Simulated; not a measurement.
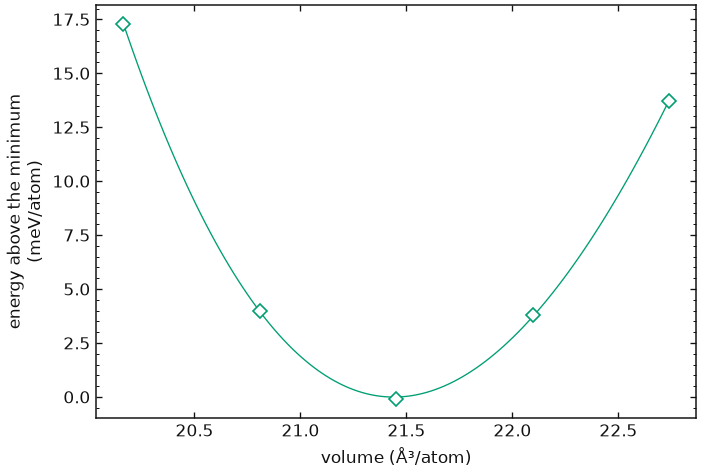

The figure shows the energy above the minimum against volume for Bi₂S₂O, space group P4/nmm (No. 129).

The given structure:
```
Bi S O
1.0
     3.93365    0.00000    0.00000
     0.00000    3.93365    0.00000
     0.00000    0.00000   13.86391
Bi S O
4 4 2
Direct
  0.00000 0.50000 0.86800
  0.50000 0.00000 0.13200
  0.50000 0.00000 0.59088
  0.00000 0.50000 0.40912
  0.50000 0.00000 0.89567
  0.00000 0.50000 0.10433
  0.00000 0.50000 0.68673
  0.50000 0.00000 0.31327
  0.00000 0.00000 0.50000
  0.50000 0.50000 0.50000
```

Calculation: third-order Birch-Murnaghan fit to density functional energies at scaled volumes of the given relaxed cell, shape and atoms relaxed at each volume (as far as symmetry leaves them free); energies count from the fitted minimum; plane waves with PAW datasets, Γ-centred k mesh. Level: PBEsol, no spin polarisation.

| setting | value |
| --- | --- |
| wave cutoff | 420 eV |
| k mesh | 8×8×2 |
| occupations | Gaussian |
| smearing width | 0.02 eV |

From this curve and the settings, what does the calculation give for the pressure and gap on the k mesh at the same points?

The pressure falls from 4.57 GPa at volume 20.165 Å³/atom to −3.06 GPa at 22.740 Å³/atom, and changes sign near 21.44 Å³/atom. The gap on the k mesh stays open and runs from 0.925 eV at volume 20.165 Å³/atom to 0.959 eV at 22.740 Å³/atom.

| volume (Å³/atom) | pressure (GPa) | gap on the k mesh (eV) |
| --- | --- | --- |
| 20.165 | 4.57 | 0.925 |
| 20.809 | 2.08 | 0.925 |
| 21.453 | −0.03 | 0.942 |
| 22.096 | −1.81 | 0.956 |
| 22.740 | −3.06 | 0.959 |

Wall-clock times with 10 atoms in the input, where recorded: PBEsol fixed-volume relaxation (4 runs), 21 to 22 s each; PBEsol cell relaxation, 24 s. They ran on 2 threads of AMD EPYC 9R45 (Zen 5). Launch command: `dft run input.yaml --threads 2 --pin off --max-ram 5120MiB --backend cpu --events-out ev --progress --plain --runs-dir out`. This isn't a like-for-like benchmark. The hosts were shared, and the program was a development build.
